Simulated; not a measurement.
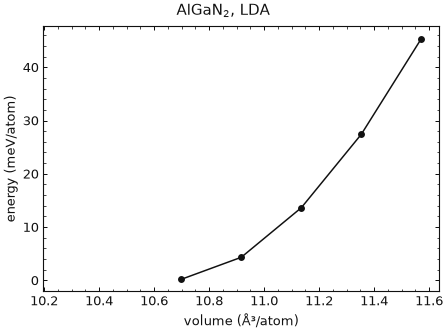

The picture above shows the energy against volume for AlGaN₂, space group P3m1 (No. 156).

Cell as given: a = 3.145 Å, b = 3.145 Å, c = 5.097 Å, α = 90.00°, β = 90.00°, γ = 120.00°; 4 atoms.

How it was computed, with an electronic-structure code: plane-wave DFT, no spin polarisation; energies at scaled volumes of the given cell, shape and fractions fixed, counted from the fit's minimum, third-order Birch-Murnaghan fit. Level: LDA.

```json
{"setting": "k mesh", "value": "10×10×5"}
{"setting": "occupations", "value": "Fermi–Dirac"}
{"setting": "smearing width", "value": "0.05 eV"}
{"setting": "potentials", "value": "built-in PAW"}
{"setting": "wave cutoff", "value": "420 eV"}
{"setting": "density cutoff", "value": "1680 eV"}
```

The points at volume 10.26 Å³/atom and 10.48 Å³/atom are left out of the plot. What values does the calculation give there?

| volume (Å³/atom) | energy (meV/atom) |
| --- | --- |
| 10.26 | 9.38 |
| 10.48 | 1.65 |

Note: the atomic fractions, and in a volume scan the shape, are frozen while scaling, which makes layered, chain and framework solids too stiff.

Run time: a run of the LDA equation of state behind this (4 atoms in its input) took 28 s of wall time on 2 threads of Arm Neoverse N1. The host was shared, and the program was a development build.
